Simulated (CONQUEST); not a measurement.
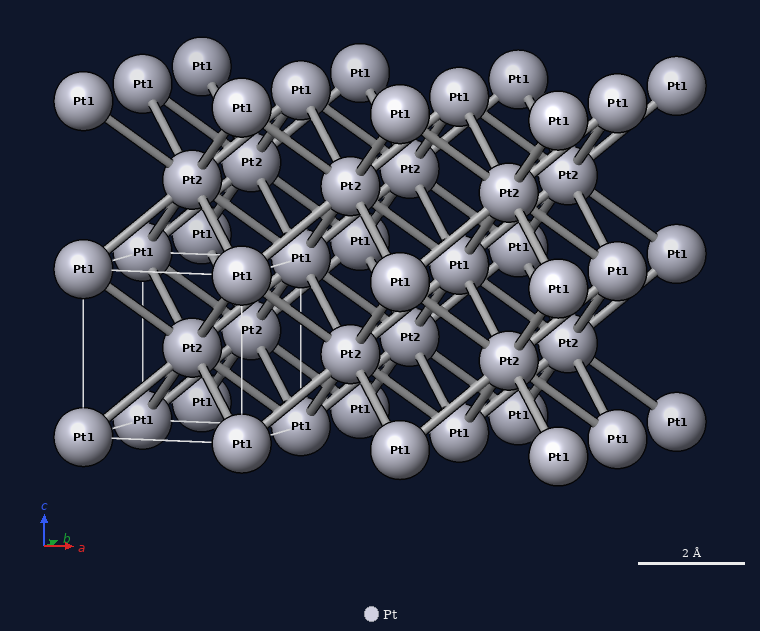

The input geometry (ball-and-stick view of the cell of the calculation, repeated 3 × 2 × 2, seen slightly off an axis; atoms are numbered from 1 in the order of the input).

Single-point calculation at one volume of an equation of state of Pt

The run: single-point calculation at one volume of an equation of state of Pt (Im-3m, 2 atoms in the cell). Method and program: Kohn-Sham DFT of a periodic cell, PBE, PseudoDojo NC PBE, no spin polarisation (CONQUEST 1.3).

The structure derives from a Materials Project entry. It belongs to a series of runs on one base structure; here: volume scaled by 1.04.

## Output
```
Simulation cell dimensions:     6.0663 a0 x     6.0663 a0 x     6.0663 a0

      Atomic coordinates (a0)
         Atom         X         Y         Z  Species
            1    0.0000    0.0000    0.0000        1
            2    3.0331    3.0331    3.0331        1

         Monkhorst-Pack mesh:   8 x   8 x   8 gamma-centred
        This calculation includes non-local pseudopotentials,
         with a maximum core radius of      7.29280361

    Job title: Pt
    Job to be run: static calculation

    Ground state search:
      Support functions represented with PAO basis
      1:1 PAO to SF mapping
      Non-spin-polarised electrons
      Solving for the K matrix using diagonalisation
      Using Fermi-Dirac smearing

    Integration grid size:     32 x   32 x   32

    Integration grid spacing:  0.190 a0 x 0.190 a0 x 0.190 a0

    Number of species:  1
    --------------------------------------------------------
    |   #  mass (au)  Charge (e)  SF Rad (a0)  NSF  Label  |
    --------------------------------------------------------
    |   1    195.080      18.000        7.583   19  Pt     |
    --------------------------------------------------------
          SCF tolerance:                 0.00000100
          SCF iterations:               100

    The functional used will be GGA PBE96

           radial cut-off to be used is taken to be max PAO cut-off radius for this species:    7.292804

           greatest ang. mom. for making density from PAOs:  2
    Minimum blocs/proc is      512. Maximum blocs/proc is      512
    set_atom_dens: In set_atomic_density, electrons :      36.000000000000
 matrix_size & matrix_size_padH =           38          38

    Screened ion int: energy:    -202.781575208692 Ha

    new_SC_potl: Starting.  Tolerance:  0.10000E-05

    PulayMixSC: Starting Pulay mixing, A_up =  0.500 A_dn =  0.500
    PulayMixSC: Spin non-polarised calculation.
          Harris-Foulkes Energy            :      -261.182273810468132 Ha
          GroundState Energy (E-(1/2)TS)   :      -261.182772840331324 Ha
          Free Energy (E-TS)               :      -261.183271870194517 Ha
          DFT Total Energy                 :      -261.122000652190764 Ha
          Total number of electrons        :        36.000000000000512
    PulayMixSC: Pulay iteration     1 residual:              0.39808E-02
          Harris-Foulkes Energy            :      -261.153082702097151 Ha
          GroundState Energy (E-(1/2)TS)   :      -261.153613479965429 Ha
          Free Energy (E-TS)               :      -261.154144257833707 Ha
          DFT Total Energy                 :      -261.152714247561221 Ha
          Total number of electrons        :        36.000019741235846
    PulayMixSC: Pulay iteration     2 residual:              0.78567E-03
          Harris-Foulkes Energy            :      -261.152831689502761 Ha
          GroundState Energy (E-(1/2)TS)   :      -261.153361903008545 Ha
          Free Energy (E-TS)               :      -261.153892116514328 Ha
          DFT Total Energy                 :      -261.152778170986835 Ha
          Total number of electrons        :        36.000028557502716
    PulayMixSC: Pulay iteration     3 residual:              0.35888E-03
          Harris-Foulkes Energy            :      -261.152788109201481 Ha
          GroundState Energy (E-(1/2)TS)   :      -261.153315322082676 Ha
          Free Energy (E-TS)               :      -261.153842534963928 Ha
          DFT Total Energy                 :      -261.152788098754911 Ha
          Total number of electrons        :        36.000035386311161
    PulayMixSC: Pulay iteration     4 residual:              0.64446E-05
          Harris-Foulkes Energy            :      -261.152788408228787 Ha
          GroundState Energy (E-(1/2)TS)   :      -261.153315562618275 Ha
          Free Energy (E-TS)               :      -261.153842717007706 Ha
          DFT Total Energy                 :      -261.152788402498629 Ha
          Total number of electrons        :        36.000036432823684
    PulayMixSC: Pulay iteration     5 residual:              0.21929E-05
          Harris-Foulkes Energy            :      -261.152788242765553 Ha
          GroundState Energy (E-(1/2)TS)   :      -261.153315427059795 Ha
          Free Energy (E-TS)               :      -261.153842611354037 Ha
          DFT Total Energy                 :      -261.152788242689496 Ha
          Total number of electrons        :        36.000036777724603
    PulayMixSC: Pulay iteration     6 residual:              0.25953E-06
    PulayMixSC: Reached SCF tolerance of  0.25953E-06 after      6 iterations
      | Number of electrons      =        36.000037
      |* band energy as 2Tr[K.H] =       -46.610222786025638 Ha
      |  screened ion-ion energy =      -202.781575208691805 Ha
      |  Ha correction           =         1.713474109126461 Ha
      |  XC correction           =       -13.474460958731180 Ha
      | GS Energy as E-(1/2)TS   =      -261.153315427059795 Ha
      | Free Energy as E-TS      =      -261.153842611354037 Ha
      |* Harris-Foulkes energy   =      -261.152788242765553 Ha
      |* DFT total energy        =      -261.152788242689496 Ha
      |  estimated accuracy      =        -0.000000000076056 Ha

    force: Forces on atoms (Ha/a0)
    force:  Atom   X              Y              Z
    force:     1   0.0000000000  -0.0000000000   0.0000000000
    force:     2  -0.0000000000  -0.0000000000  -0.0000000000

    force: Maximum force :        0.00000000(Ha/a0) on atom         1 in z direction
    force: Force Residual:        0.00000000 Ha/a0
    force: Total stress:          7.53883373     0.00000000     0.00000000 GPa
                             0.00000000     7.53883373     0.00000000
                             0.00000000     0.00000000     7.53883373
    force: Average pressure:     -7.53883373 GPa

    force: Finished force
    get_E_and_F: Change in energy during last step of electronic optimisation:  0.16546E-06

    BIBLIOGRAPHY: Please consider citing the following references in the conquest.bib file

    CONQUEST:         Bowler2002pt, Miyazaki2004, Nakata2020
    Basis:            Bowler2019
    DM:               Bowler:2006xr
    Pseudopotentials: Hamann2013, Bowler2019
    XC functional:    Perdew1996
```

## File coords.dat
```
    6.0662755600     0.0000000000     0.0000000000
    0.0000000000     6.0662755600     0.0000000000
    0.0000000000     0.0000000000     6.0662755600
2
  0.0000000000   0.0000000000   0.0000000000 1 T T T
  0.5000000000   0.5000000000   0.5000000000 1 T T T
```

The run was set up as follows.

## Input
```
IO.Title Pt
IO.Coordinates coords.dat
IO.FractionalAtomicCoords T
IO.Iprint 2
IO.Iprint_init 1
General.NumberOfSpecies 1
General.PseudopotentialType hamann
AtomMove.TypeOfRun static
AtomMove.FullStress T
Grid.PointsAlongX 32
Grid.PointsAlongY 32
Grid.PointsAlongZ 32
DM.SolutionMethod diagon
Diag.MPMesh T
Diag.GammaCentred T
Diag.MPMeshX 8
Diag.MPMeshY 8
Diag.MPMeshZ 8
Diag.kT 0.00183747
minE.SCTolerance 1e-6
SC.MaxIters 100
IO.AtomChargeOutput T
%block ChemicalSpeciesLabel
1 195.080 Pt
%endblock
```

Launched with:
```bash
Conquest
```

## Results in brief

```tsv
quantity	value
outcome	converged
space group (tolerance 0.01 Å)	Im-3m (229)
electrons treated	36
free energy	−7106.3581 eV
Fermi energy	−5.214 eV
gap on the k-point mesh	none (metallic)
pressure	−7.54 GPa
largest force (length of the vector)	under 0.001 eV/Å
hardware	1 thread of Intel Xeon (Sapphire Rapids), 16 GiB of memory available, shared host
wall time	56 s
peak memory	0.43 GiB
```

Spin–orbit coupling is left out, which matters for Pt. The cell is under a tension of 7.5 GPa at this level, so it is not at its equilibrium volume.
